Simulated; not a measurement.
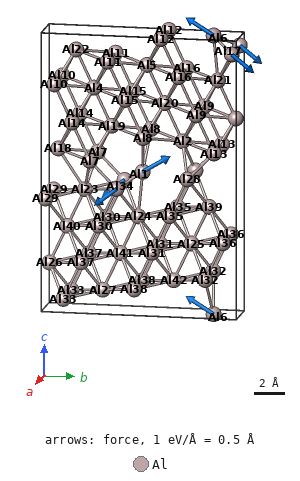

Starting geometry of an interface cell of composition Al with the computed forces as blue arrows. The picture is a ball-and-stick view of the cell of the calculation (origin shifted), seen slightly off an axis.

Case: symmetric tilt boundary Sigma 11 (3 3 2), mirror on a plane, shift [0, 0.5].

These are results of DFT PBE, scalar-relativistic, plane waves, PAW, not measurements. Settings: plane-wave cutoff 420 eV; k-point mesh 12 × 4 × 2; occupations gaussian; smearing width 0.1 eV; no spin polarisation; cell relaxed at fixed a, b, alpha, beta, gamma; force threshold 0.02 eV/Å; at most 60 steps.

**What follows when this structure is relaxed?**

It isn't relaxed: the largest force vector, on Al atoms, is 4.53 eV/Å. The final displacements follow the starting forces only in part (cosine between the two patterns 0.38). The energy falls by 3.337 eV per cell of the calculation in 7 accepted moves (8 points after the start). Largest force component: 3.9 eV/Å at the start, 0.015 eV/Å at the end. Pressure: 0.52 GPa at the start and −0.34 GPa at the end. At 1 point the geometry stayed and the basis and grid were re-selected for the new cell (energy shift of 5.5 meV per cell of the calculation at most each time). The largest moves relative to the cell, 1.00 Å, are those of Al atoms. Cell: a unchanged at 2.858 Å, b unchanged at 13.404 Å, c 19.256 → 18.754 Å (−2.6 %). Volume −2.6 %. Some distances before and after: Al–Al 3.644 → 2.830 Å, Al–Al 3.697 → 2.992 Å, Al–Al 3.534 → 2.955 Å, Al–Al 2.289 → 2.807 Å. New near contacts form: Al–Al (3.64 → 2.83 Å). Among the angles between lasting bonds that change: Al–Al–Al 77.3° → 61.2°, Al–Al–Al 180.0° → 164.0°, Al–Al–Al 180.0° → 164.7°. Cost: 20 min on 4 threads of Arm Neoverse V1, on a shared host, peak memory 3.3 GiB.
